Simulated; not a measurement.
## What a change does: single-point calculation on SiO₂

System: SiO₂ (6 atoms in the cell).
Method of run 1: DFT PBEsol, scalar-relativistic, plane waves, PAW, PAW set soft_1, no spin polarisation.

The structure derives from a Materials Project entry. Text and figures count atoms from 1; the logs count them from 0 in places.

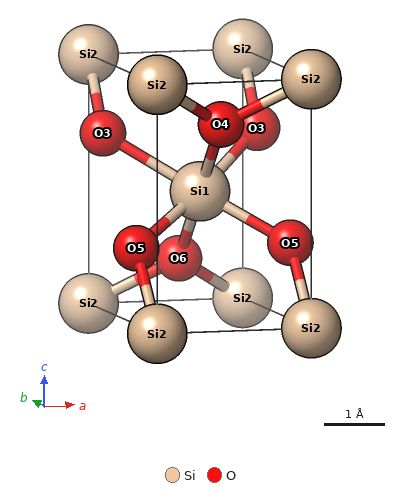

**Figure 1.** The structure as given in the input (ball-and-stick view of the cell of the calculation, set on other vectors, seen slightly off an axis; atoms are numbered from 1 in the order of the input). An atom can appear more than once, as a periodic image. Near neighbours in the periodic cell (some may lie outside the picture): Si has 6 O at 1.74 to 1.91 Å; O has 3 Si at 1.74 to 1.91 Å.

## Input file, run 1
```yaml
crystal:
  lattice:
    - [4.1945023701, 0.0, 0.0]
    - [0.0, 4.1945023701, 0.0]
    - [0.0, 0.0, 2.6782433353]
  atoms:
    - { symbol: Si, position: [0.5, 0.5, 0.5] }
    - { symbol: Si, position: [0.0, 0.0, 0.0] }
    - { symbol: O, position: [0.6939453723, 0.7216006195, -0.0433119719] }
    - { symbol: O, position: [0.1939453723, 0.8060546277, 0.5] }
    - { symbol: O, position: [0.3060546277, 0.3060546277, 0.0] }
    - { symbol: O, position: [0.8060546277, 0.1939453723, 0.5] }
basis:
  ecutwfc: 420
kpoints:
  mp_grid: { grid: [6, 6, 8] }
hamiltonian:
  xc: pbesol
  pseudopotentials: { kind: paw, paw: { folder: soft_1 } }
scf:
  occupations: { method: gaussian, width: 0.05 }
output:
  forces: true
  stress: true
  eigenvalues: true
```

Command:
```bash
dft run input.yaml --threads 2 --pin off --max-ram 4096MiB --backend cpu --events-out ev --progress --plain --runs-dir out
```

Hardware: 2 threads of Arm Neoverse V2, 24 GiB of memory available, shared host.

## Output, shortened to warnings, some set-up lines, iterations and results (run 1)
```
Warning: [file] the record states the generating functional pbe (its physics header spells it `PBE`), which answers neither for hamiltonian.xc's functional nor for the pbesol family's — results may be inconsistent (PPs are generated against a specific XC)
Warning: [file] the record states the generating functional pbe (its physics header spells it `PBE`), which answers neither for hamiltonian.xc's functional nor for the pbesol family's — results may be inconsistent (PPs are generated against a specific XC)
Basis set: ecut = 420 eV, 917 PW (Γ), exchange–correlation on 60×60×36 points (8 copies of the dense FFT grid, shifted against one another)
Symmetry: 1 space group operations
k-points: 148 of 288 (time reversal used)
Initial density: superposition of atomic densities (chi_scale 0.1, normalization cell, long waves kept (reshape's long-wave potential 0.01 eV rms))
[...]
SCF iter   1: F=—  HF=-3494.493771 eV  |F-HF|=—  |Δ(HF+E_count)|=         —  Δρ=1.34e-1  dr2=6.95e0  ethr=3.10e-3  ⟨swp⟩=6.1  Hψ=18016  notcnv=0  defer=2
SCF iter   2: F=—  HF=-3492.734026 eV  |F-HF|=—  |Δ(HF+E_count)|=    1.76e0  Δρ=6.30e-2  dr2=6.93e-1  ethr=3.10e-3  ⟨swp⟩=3.0  Hψ=8079  notcnv=0  defer=250
SCF iter   3: F=—  HF=-3492.583855 eV  |F-HF|=—  |Δ(HF+E_count)|=   1.50e-1  Δρ=2.27e-2  dr2=8.67e-2  ethr=2.17e-3  ⟨swp⟩=2.5  Hψ=6282  notcnv=0  defer=248
SCF iter   4: F=—  HF=-3492.600335 eV  |F-HF|=—  |Δ(HF+E_count)|=   1.65e-2  Δρ=3.77e-3  dr2=5.96e-3  ethr=2.71e-4  ⟨swp⟩=2.8  Hψ=5378  notcnv=0  defer=247
SCF iter   5: F=—  HF=-3492.599113 eV  |F-HF|=—  |Δ(HF+E_count)|=   1.22e-3  Δρ=5.99e-4  dr2=8.36e-5  ethr=1.86e-5  ⟨swp⟩=2.2  Hψ=5264  notcnv=0  defer=99
SCF iter   6: F=—  HF=-3492.599039 eV  |F-HF|=—  |Δ(HF+E_count)|=   7.45e-5  Δρ=2.41e-4  dr2=1.72e-5  ethr=2.61e-7  ⟨swp⟩=2.0  Hψ=5108  notcnv=0  defer=99
SCF iter   7: F=—  HF=-3492.599040 eV  |F-HF|=—  |Δ(HF+E_count)|=   1.42e-6  Δρ=7.84e-5  dr2=9.65e-7  ethr=5.37e-8  ⟨swp⟩=2.0  Hψ=4718  notcnv=0  defer=99
SCF iter   8: F=—  HF=-3492.599041 eV  |F-HF|=—  |Δ(HF+E_count)|=   1.09e-6  Δρ=3.04e-5  dr2=2.43e-7  ethr=3.13e-10  ⟨swp⟩=10.1  Hψ=17198  notcnv=0
SCF iter   9: F=-3492.599041 eV  HF=-3492.599041 eV  |F-HF|=1.42e-8  |Δ(HF+E_count)|=   3.95e-9  Δρ=1.12e-5  dr2=3.04e-8  ethr=3.13e-10  ⟨swp⟩=5.2  Hψ=12350  notcnv=0
SCF 1 converged in 9 iterations: F = -3492.599041 eV  dr2 = 3.04e-8
SCF converged after 9 iterations
Free energy (F): -3492.599041 eV
Harris-Foulkes:  -3492.599041 eV  (|F-HF|=1.42e-8)
Internal energy: -3492.599041 eV  (E = F + TS)
E sigma→0 (E₀):  -3492.599041 eV
Fermi energy:    12.902909 eV
--- Per-component energies (eV) ---
  E_band       = 58.183504
  E_kinetic    = 783.467292
  E_local      = -1204.902676  (includes V_loc(G=0)·N_el)
  E_nonlocal   = 251.254870
  E_hartree    = 438.495417
  E_xc         = -400.587485
  E_vxc        = -467.070070  (∫ρ·V_xc dr)
  E_paw        = -1627.244397  (= ΣΔE_a)
  E_vpaw       = -181.559397  (= ΣTr[D̂ρ^β])
  E_aug_tail   = 0.003214  (compensation charges beyond the density's cutoff)
  E_ewald      = -1733.289551
  E_core_change = 0.204273  (= ΣΔE_core)
  E_smearing   = -0.000000  (= −TS)
  E_closure    = -0.000000  (closes the sum)
  Σ components = -3492.599041   (vs F -3492.599041, Δ=0.00e0)
--- Forces (eV/Å), atoms counted from 1 ---
  atom   1  Si     0.26151885     0.56601537    -0.65621454
  atom   2  Si     0.20625519     0.16058708    -0.10714815
  atom   3  O     -1.02003545    -2.28252121     1.72670643
  atom   4  O      0.05047443    -0.01097533    -0.48465669
  atom   5  O      0.49365032     0.49974235     0.00733196
  atom   6  O      0.00812856     1.06716375    -0.48603649
  max |Σ_I F_I| component: 1.75e-5 eV/Å
--- Stress (GPa, compression-positive) ---
        0.499114       0.710147      -0.087107
        0.710147      -1.845216      -0.330162
       -0.087107      -0.330163       1.357349
  P = ⅓ Tr σ = 0.0037 GPa (0.037 kbar)
```

For run 2 the input was changed thus:
```diff
-    - { symbol: O, position: [0.6939453723, 0.7216006195, -0.0433119719] }
+    - { symbol: O, position: [0.6939453723, 0.7492558667, -0.0433119719] }
```

Predict how the results change.

With the same functional and potentials, run 2 lies 69.3 meV per atom higher. The gap on the mesh goes from 5.12 to 4.82 eV. The pressure goes from 0.00 to 1.21 GPa. The largest force goes from 3.038 to 5.666 eV/Å. The SCF takes 8 iterations against 9.

## Output, shortened to warnings, some set-up lines, iterations and results (run 2)
```
Warning: [file] the record states the generating functional pbe (its physics header spells it `PBE`), which answers neither for hamiltonian.xc's functional nor for the pbesol family's — results may be inconsistent (PPs are generated against a specific XC)
Warning: [file] the record states the generating functional pbe (its physics header spells it `PBE`), which answers neither for hamiltonian.xc's functional nor for the pbesol family's — results may be inconsistent (PPs are generated against a specific XC)
Basis set: ecut = 420 eV, 917 PW (Γ), exchange–correlation on 60×60×36 points (8 copies of the dense FFT grid, shifted against one another)
Symmetry: 1 space group operations
k-points: 148 of 288 (time reversal used)
Initial density: superposition of atomic densities (chi_scale 0.1, normalization cell, long waves kept (reshape's long-wave potential 0.01 eV rms))
[...]
SCF iter   1: F=—  HF=-3494.124205 eV  |F-HF|=—  |Δ(HF+E_count)|=         —  Δρ=1.35e-1  dr2=7.13e0  ethr=3.10e-3  ⟨swp⟩=6.1  Hψ=18062  notcnv=0  defer=2
SCF iter   2: F=—  HF=-3492.342880 eV  |F-HF|=—  |Δ(HF+E_count)|=    1.78e0  Δρ=6.46e-2  dr2=7.77e-1  ethr=3.10e-3  ⟨swp⟩=3.0  Hψ=8138  notcnv=0  defer=248
SCF iter   3: F=—  HF=-3492.167601 eV  |F-HF|=—  |Δ(HF+E_count)|=   1.75e-1  Δρ=2.35e-2  dr2=8.68e-2  ethr=2.43e-3  ⟨swp⟩=2.7  Hψ=6710  notcnv=0  defer=247
SCF iter   4: F=—  HF=-3492.183281 eV  |F-HF|=—  |Δ(HF+E_count)|=   1.57e-2  Δρ=1.80e-3  dr2=1.47e-3  ethr=2.71e-4  ⟨swp⟩=2.0  Hψ=3827  notcnv=0  defer=247
SCF iter   5: F=—  HF=-3492.183126 eV  |F-HF|=—  |Δ(HF+E_count)|=   1.55e-4  Δρ=3.65e-4  dr2=2.48e-5  ethr=4.58e-6  ⟨swp⟩=2.0  Hψ=4774  notcnv=0  defer=99
SCF iter   6: F=—  HF=-3492.183051 eV  |F-HF|=—  |Δ(HF+E_count)|=   7.51e-5  Δρ=8.91e-5  dr2=2.21e-6  ethr=7.75e-8  ⟨swp⟩=2.0  Hψ=5397  notcnv=0  defer=99
SCF iter   7: F=—  HF=-3492.183051 eV  |F-HF|=—  |Δ(HF+E_count)|=   3.20e-7  Δρ=2.15e-5  dr2=1.20e-7  ethr=6.92e-9  ⟨swp⟩=2.0  Hψ=4797  notcnv=0  defer=99
SCF iter   8: F=-3492.183051 eV  HF=-3492.183051 eV  |F-HF|=9.64e-10  |Δ(HF+E_count)|=   4.05e-8  Δρ=4.00e-6  dr2=2.69e-9  ethr=3.13e-10  ⟨swp⟩=9.6  Hψ=15145  notcnv=0
SCF 1 converged in 8 iterations: F = -3492.183051 eV  dr2 = 2.69e-9
SCF converged after 8 iterations
Free energy (F): -3492.183051 eV
Harris-Foulkes:  -3492.183051 eV  (|F-HF|=9.64e-10)
Internal energy: -3492.183051 eV  (E = F + TS)
E sigma→0 (E₀):  -3492.183051 eV
Fermi energy:    12.804208 eV
--- Per-component energies (eV) ---
  E_band       = 59.037565
  E_kinetic    = 783.474340
  E_local      = -1208.273762  (includes V_loc(G=0)·N_el)
  E_nonlocal   = 251.378637
  E_hartree    = 440.507873
  E_xc         = -400.577912
  E_vxc        = -467.051256  (∫ρ·V_xc dr)
  E_paw        = -1627.205539  (= ΣΔE_a)
  E_vpaw       = -181.508570  (= ΣTr[D̂ρ^β])
  E_aug_tail   = 0.003207  (compensation charges beyond the density's cutoff)
  E_ewald      = -1731.694167
  E_core_change = 0.204273  (= ΣΔE_core)
  E_smearing   = -0.000000  (= −TS)
  E_closure    = 0.000000  (closes the sum)
  Σ components = -3492.183051   (vs F -3492.183051, Δ=0.00e0)
--- Forces (eV/Å), atoms counted from 1 ---
  atom   1  Si     0.57312913     1.19743005    -0.27984202
  atom   2  Si     0.84596274     0.65116615    -0.01909179
  atom   3  O     -2.51967456    -4.89679472     1.33336986
  atom   4  O      0.15151927    -0.08113408    -0.48667729
  atom   5  O      0.88225959     0.93616043    -0.00487956
  atom   6  O      0.06679598     2.19316880    -0.54287949
  max |Σ_I F_I| component: 7.84e-6 eV/Å
--- Stress (GPa, compression-positive) ---
        2.724361       2.795129      -0.835394
        2.795132      -3.221640      -1.618553
       -0.835396      -1.618555       4.134158
  P = ⅓ Tr σ = 1.2123 GPa (12.123 kbar)
```

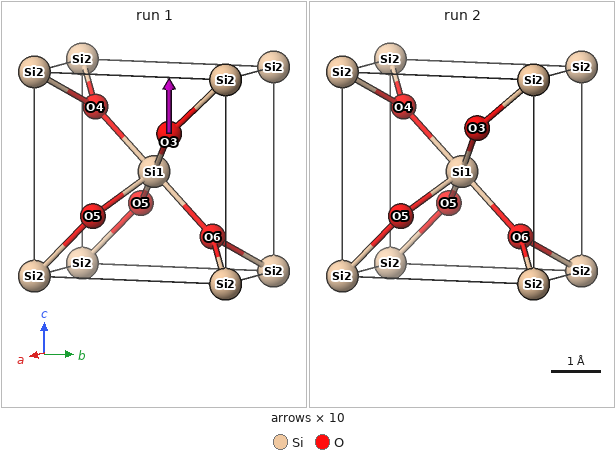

**Figure 2.** The two input geometries at one scale (ball-and-stick view of the cell of the calculation, set on other vectors, seen slightly off an axis). The pink arrows on the first give the shifts of the atoms relative to the cell, magnified 10 times. The largest move is that of O3, 0.12 Å. Si stays in place. The lattice vectors keep their values. Among the contacts that change: Si2–O3 1.739 → 1.664 Å, Si1–O3 1.738 → 1.803 Å.

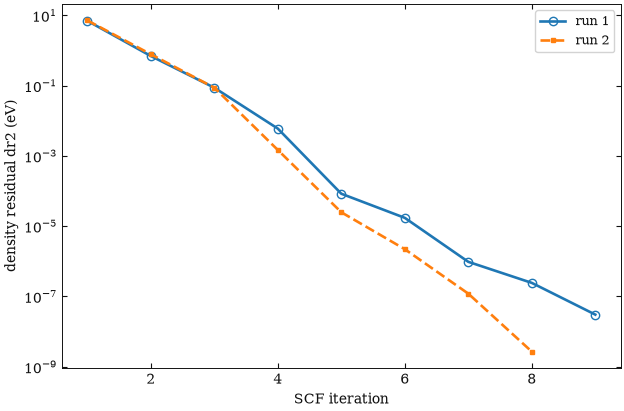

**Figure 3.** Convergence of the two runs: density residual dr2 against the SCF iteration. Run 1 takes 9 iterations in all, and run 2 takes 8.

## The two runs side by side

```csv
quantity,run 1,run 2
outcome,converged,converged
free energy per atom (eV),−582.0998,−582.0305
gap on the mesh (eV),5.12,4.82
pressure (GPa),0.00,1.21
largest force (eV/Å),3.038,5.666
SCF iterations,9,8
irreducible k-points,148,148
plane waves at Γ,917,917
wall time (shared host),8.4 s,7.1 s
```

For both runs: Warnings: the PAW datasets were made with another functional.
